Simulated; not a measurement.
## LaSF: band-structure calculation (part 1 of 2)

System: LaSF (P4/nmm, 6 atoms in the cell).
Method: DFT, r2SCAN, plane waves, PAW, no spin polarisation.

The structure derives from an entry of the Crystallography Open Database. The geometry comes from this level: r2SCAN (a point of a series of strains). It belongs to a series of runs on one base structure; here: biaxial_xy strain +3.7%. Figures and captions count atoms from 1; the log counts them from 0 in places.

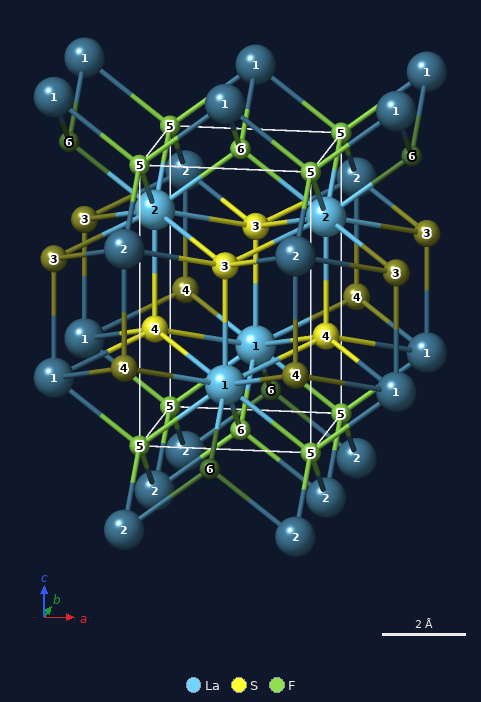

Fig. 1: The structure (ball-and-stick view of the cell of the calculation, seen slightly off an axis; neighbours outside the cell are drawn fainter; atoms are numbered from 1 in the order of the input). An atom can appear more than once, as a periodic image.

**The input**
```yaml
crystal:
  lattice:
    - [4.203376311, 0.0, 0.0]
    - [0.0, 4.203376311, 0.0]
    - [0.0, 0.0, 6.9715855857]
  atoms:
    - { symbol: La, position: [0.5, 0.0, 0.2295701651] }
    - { symbol: La, position: [0.0, 0.5, 0.7704298349] }
    - { symbol: S, position: [0.5, 0.0, 0.6538191285] }
    - { symbol: S, position: [0.0, 0.5, 0.3461808715] }
    - { symbol: F, position: [0.0, 0.0, 0.0] }
    - { symbol: F, position: [0.5, 0.5, 0.0] }
kpoints:
  mp_grid: { grid: [6, 6, 4] }
  band_path:
    path:
      - [0.0, 0.0, 0.0]
      - [0.0, 0.5, 0.0]
      - [0.5, 0.5, 0.0]
      - [0.0, 0.0, 0.5]
      - [0.0, 0.5, 0.5]
      - [0.5, 0.5, 0.5]
    npoints: 1
hamiltonian:
  xc: r2scan
scf:
  occupations: { method: fixed }
  n_extra_bands: 5
output:
  forces: true
  stress: true
  eigenvalues: true
  write_density: true
  write_potential: true
  elf: true
  volumetric_format: npy
```

Command:
```bash
dft run input.yaml --threads 4 --pin off --max-ram 4608MiB --backend cpu --events-out ev --progress --plain --runs-dir out
```

**The program's output**
```
scf.n_extra_bands = 5 over 24 filled bands (N_el = 48.0): the run solves 29 bands
Engine: dft, x86_64-unknown-linux-gnu
Pseudopotentials: kind: paw
Pseudopotential: La, paw, valence charge 11, recommended cutoff 500 eV (meta_gga), La.paw
Pseudopotential: S, paw, valence charge 6, recommended cutoff 500 eV (meta_gga), S.paw
Pseudopotential: F, paw, valence charge 7, recommended cutoff 500 eV (meta_gga), F.paw
Functional definition: r2SCAN
  parameter k0 = 0.174
  parameter k1 = 0.065
  parameter a1 = 4.9479
  exchange = r2scan_x(k0 = k0, k1 = k1, a1 = a1)
  correlation = r2scan_c
Crystal: 6 atoms, lattice volume = 123.177 Å³
Basis set: ecut = 500 eV, 3129 PW (Γ), exchange–correlation on 128×128×216 points (64 copies of the dense FFT grid, shifted against one another)
Bands: 29, of which v1, the nominal top of the filled ones, is band 24 counted from 1 (23 counted from 0)
Symmetry: 16 space group operations
Space group: P4/nmm (ITA 129), of the structure as read, at distance tolerance 5.0e-5 Å
k-points: 30 of 144
Non-local potential: La, projectors of the file, l = 0: 3, l = 1: 2, l = 2: 2, l = 3: 3
Non-local potential: S, projectors of the file, l = 0: 2, l = 1: 2, l = 2: 2
Non-local potential: F, projectors of the file, l = 0: 2, l = 1: 2, l = 2: 1
PAW form: soft (Blöchl's): semilocal exchange-correlation on the pseudo side does not see the compensation charge
PAW frozen core: La, regenerated for the run's functional (the file was generated under x = pbe(κ = 0.804, μ = 0.2195149727645171), c = pbe(β = 0.06672455060314922))
PAW frozen core: S, regenerated for the run's functional (the file was generated under x = pbe(κ = 0.804, μ = 0.2195149727645171), c = pbe(β = 0.06672455060314922))
PAW frozen core: F, regenerated for the run's functional (the file was generated under x = pbe(κ = 0.804, μ = 0.2195149727645171), c = pbe(β = 0.06672455060314922))
PAW one-centre angular grid: La, 974 points (default); XC on 160 Gauss nodes
PAW one-centre angular grid: S, 302 points (default); XC on 160 Gauss nodes
PAW one-centre angular grid: F, 302 points (default); XC on 160 Gauss nodes
Initial density: superposition of atomic densities (neutral atoms: chi_scale 0, normalization atom), corrected by the library's trained network
Initial wavefunctions: pseudopotential atomic-orbital guess
Functional: x = r2scan, c = r2scan; τ floored in thin density (d = 2e-4 eV/Å³)
SCF iter   1: F=—  HF=-15975.196801 eV  |F-HF|=—  |Δ(HF+E_count)|=         —  Δρ=1.08e-2  dr2=1.83e-1  dr2_τ=7.93e-2  ethr=1.77e-3  ⟨swp⟩=5.8  Hψ=3691  notcnv=0  defer=57
preconditioner: auto → Resta (q_TF=auto, 2.332 Å⁻¹)  ε∞=4.4  [insulator: Δε(μ)=2.206 eV  Ē_g=11.553 eV  n_scr=28 (ndim 8)  ℏωp=21.2 eV  f_vac=0.000  ε∞_Penn≈4.4]
SCF iter   2: F=—  HF=-15975.254576 eV  |F-HF|=—  |Δ(HF+E_count)|=   5.78e-2  Δρ=4.71e-3  dr2=2.37e-2  dr2_τ=2.56e-3  ethr=3.82e-4  ⟨swp⟩=4.6  Hψ=2061  notcnv=0  defer=85
SCF iter   3: F=—  HF=-15975.249695 eV  |F-HF|=—  |Δ(HF+E_count)|=   4.88e-3  Δρ=1.49e-3  dr2=2.65e-3  dr2_τ=2.43e-4  ethr=4.94e-5  ⟨swp⟩=4.5  Hψ=1840  notcnv=0  defer=87
SCF iter   4: F=—  HF=-15975.249669 eV  |F-HF|=—  |Δ(HF+E_count)|=   2.60e-5  Δρ=6.26e-4  dr2=2.56e-4  dr2_τ=3.14e-5  ethr=5.52e-6  ⟨swp⟩=4.1  Hψ=1640  notcnv=0  defer=90
SCF iter   5: F=—  HF=-15975.249743 eV  |F-HF|=—  |Δ(HF+E_count)|=   7.36e-5  Δρ=1.00e-4  dr2=1.28e-5  dr2_τ=7.49e-7  ethr=5.34e-7  ⟨swp⟩=2.0  Hψ=1566  notcnv=0  defer=90
SCF iter   6: F=—  HF=-15975.249746 eV  |F-HF|=—  |Δ(HF+E_count)|=   3.02e-6  Δρ=3.50e-5  dr2=1.46e-6  dr2_τ=7.89e-8  ethr=2.66e-8  ⟨swp⟩=2.0  Hψ=1594  notcnv=0  defer=83
SCF iter   7: F=-15975.249746 eV  HF=-15975.249746 eV  |F-HF|=9.66e-10  |Δ(HF+E_count)|=   1.54e-7  Δρ=4.31e-6  dr2=3.29e-8  dr2_τ=2.56e-9  ethr=2.08e-10  ⟨swp⟩=17.9  Hψ=8529  notcnv=0
SCF 1 converged in 7 iterations: F = -15975.249746 eV  dr2 = 3.29e-8
  greatest PAW one-centre occupation: 0.967 electrons in one spin orbital (limit 2), on the La atom at site 1 (counted from 0), in its partial waves of l = 0
```

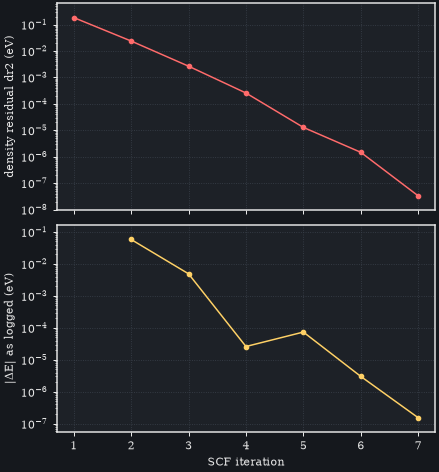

Fig. 2: Convergence of the self-consistent field: density residual dr2 and size of the energy change against the SCF iteration. The residual falls at every step.

```
NSCF: frozen V_eff on 6 k-points
SCF converged after 7 iterations
Free energy (F): -15975.249746 eV
Harris-Foulkes:  -15975.249746 eV  (|F-HF|=9.66e-10)
Internal energy: -15975.249746 eV  (E = F + TS)
E sigma→0 (E₀):  -15975.249746 eV
Fermi energy:    8.025217 eV
--- Per-component energies (eV) ---
  E_band       = -153.401102
  E_kinetic    = 1006.183760
  E_local      = -2218.404084  (includes V_loc(G=0)·N_el)
  E_nonlocal   = 390.174785
  E_hartree    = 822.315215
  E_xc         = -607.089719
  E_vxc        = -742.109362  (∫ρ·V_xc dr)
  E_paw        = -12500.651718  (= ΣΔE_a)
  E_vpaw       = -275.558597  (= ΣTr[D̂ρ^β])
  E_aug_tail   = 0.002121  (compensation charges beyond the density's cutoff)
  E_vtau       = 41.680040  (kinetic-family band-sum trace: ∫τ·v_τ [+ j·A + Jᵃ·Aᵃ] dr)
  E_ewald      = -2867.634814
  E_core_change = -0.145292  (= ΣΔE_core)
  E_smearing   = -0.000000  (= −TS)
  E_closure    = 0.000000  (closes the sum)
  Σ components = -15975.249746   (vs F -15975.249746, Δ=0.00e0)
--- Forces (eV/Å), atoms counted from 1 ---
  atom   1  La     0.00000000     0.00000000    -0.00014764
  atom   2  La     0.00000000     0.00000000     0.00014764
  atom   3  S      0.00000000     0.00000000     0.00005912
  atom   4  S      0.00000000     0.00000000    -0.00005912
  atom   5  F      0.00000000     0.00000000    -0.00000000
  atom   6  F      0.00000000     0.00000000    -0.00000000
  max |Σ_I F_I| component: 1.74e-18 eV/Å
--- Stress (GPa, compression-positive) ---
       -6.944912       0.000000       0.000000
        0.000000      -6.944912       0.000000
        0.000000       0.000000      -4.596842
  P = ⅓ Tr σ = -6.1622 GPa (-61.622 kbar)
--- Band table (eV; the first three rows and the last of 30) ---
  k-point 0: bands = ["-24.7749", "-24.7137", "-16.5895", "-16.3179", "-7.9265", "-7.9265", "-7.9220", "-7.8409", "-7.8013", "-7.8013", "-3.1910", "-2.9734", "2.5766", "2.5766", "2.7788", "2.8704", "3.5818", "3.5818", "6.1437", "6.8418", "6.8418", "7.9633", "7.9633", "8.0252", "10.0917", "11.1872", "11.4207", "11.4423", "11.4423"]
  k-point 1: bands = ["-24.7712", "-24.7175", "-16.5893", "-16.3178", "-8.0224", "-7.9154", "-7.9154", "-7.8128", "-7.8128", "-7.7386", "-3.2144", "-2.9323", "2.5817", "2.5817", "2.7759", "2.8650", "3.5691", "3.5691", "6.1376", "6.8921", "6.8921", "7.6904", "7.9302", "7.9302", "10.2534", "11.0650", "11.4334", "11.4427", "11.4427"]
  k-point 2: bands = ["-24.7669", "-24.7219", "-16.5891", "-16.3179", "-8.0761", "-7.9011", "-7.9011", "-7.8275", "-7.8275", "-7.6830", "-3.2330", "-2.8958", "2.5868", "2.5868", "2.7730", "2.8576", "3.5563", "3.5563", "6.1652", "6.9468", "6.9468", "7.3582", "7.8924", "7.8924", "10.5548", "10.7957", "11.4135", "11.4438", "11.4438"]
  k-point 29: bands = ["-24.6922", "-24.6922", "-16.5377", "-16.5377", "-8.1146", "-8.1146", "-8.0009", "-8.0009", "-7.8293", "-7.8293", "-2.9834", "-2.9834", "2.4365", "2.4365", "3.2204", "3.2204", "3.6674", "3.6674", "5.7987", "5.7987", "7.0753", "7.0753", "7.5773", "7.5773", "11.3532", "11.3532", "11.4308", "11.4308", "11.4519"]
```

**File bands.tsv**
```
# k_distance	band_0	band_1	band_2	band_3	band_4	band_5	band_6	band_7	band_8	band_9	band_10	band_11	band_12	band_13	band_14	band_15	band_16	band_17	band_18	band_19	band_20	band_21	band_22	band_23	band_24	band_25	band_26	band_27	band_28
# fermi_ev = 8.025217
# lock_threshold_ev = 1e-6
# [0, 0, 0] at k_distance = 0.000000
# [0, 0.5, 0] at k_distance = 0.747397
# [0.5, 0.5, 0] at k_distance = 1.494795
# [0, 0, 0.5] at k_distance = 2.643826
# [0, 0.5, 0.5] at k_distance = 3.391223
# [0.5, 0.5, 0.5] at k_distance = 4.138620
# levels_relative_to = fermi_ev
# free_energy_ev = -15975.249746
# largest_residual_norms_ev = 1.259e-3 1.163e-3 3.372e-4 1.680e-3 2.934e-4 3.677e-4 3.254e-4 3.661e-4 3.061e-4 3.481e-4 6.671e-4 7.325e-4 6.715e-4 8.148e-4 8.407e-4 9.482e-4 8.717e-4 1.299e-3 1.872e-3 2.020e-3 1.776e-3 1.843e-3 1.738e-3 1.852e-3 2.341e-3 3.832e-3 1.352e-3 1.696e-3 5.582e-3
0.000000	-32.800132	-32.738932	-24.614743	-24.343073	-15.951714	-15.951714	-15.947246	-15.866072	-15.826506	-15.826506	-11.216228	-10.998573	-5.448603	-5.448603	-5.246452	-5.154855	-4.443404	-4.443404	-1.881563	-1.183382	-1.183382	-0.061875	-0.061875	0.000000	2.066523	3.161996	3.395471	3.417054	3.417055
0.747397	-32.742889	-32.742889	-24.523973	-24.523973	-16.222672	-16.222672	-15.881734	-15.881734	-15.843194	-15.843194	-10.679005	-10.679005	-5.235700	-5.235700	-5.022132	-5.022132	-4.808779	-4.808779	-1.911499	-1.911499	-1.431217	-1.431217	-0.786682	-0.786682	3.322239	3.322239	3.520156	3.520156	3.546984
1.494795	-32.717468	-32.717468	-24.563059	-24.563059	-16.098369	-16.098369	-16.011667	-16.011667	-15.898103	-15.898103	-11.097239	-11.097239	-5.361806	-5.361806	-4.801137	-4.801137	-4.357843	-4.357843	-2.209990	-2.209990	-1.030500	-1.030500	-0.451183	-0.451183	3.313788	3.313788	3.443362	3.443362	3.507942
2.643826	-32.792109	-32.747076	-24.614299	-24.343086	-16.101327	-15.926312	-15.926312	-15.852746	-15.852746	-15.708225	-11.258171	-10.921030	-5.438411	-5.438411	-5.252222	-5.167625	-4.468953	-4.468953	-1.860004	-1.078443	-1.078443	-0.667045	-0.132843	-0.132843	2.529548	2.770456	3.388280	3.418580	3.418580
3.391223	-32.742852	-32.742852	-24.524464	-24.524464	-16.181545	-16.181545	-15.931440	-15.931440	-15.843030	-15.843030	-10.628766	-10.628766	-5.229191	-5.229191	-5.040887	-5.040887	-4.876245	-4.876245	-2.107241	-2.107241	-1.372623	-1.372623	-0.787242	-0.787242	3.320319	3.320320	3.500272	3.500272	3.517980
4.138620	-32.717441	-32.717441	-24.562951	-24.562951	-16.139784	-16.139784	-16.026068	-16.026068	-15.854493	-15.854493	-11.008584	-11.008584	-5.588740	-5.588740	-4.804847	-4.804847	-4.357803	-4.357803	-2.226554	-2.226554	-0.949895	-0.949895	-0.447963	-0.447963	3.328021	3.328021	3.405572	3.405572	3.426711
```

Run time: the r2SCAN single point behind this (6 atoms in its input) took 1.9 s of wall time on 4 threads of AMD EPYC 9R45 (Zen 5), with a peak memory of 0.75 GiB. The host was shared, and the program was a development build.
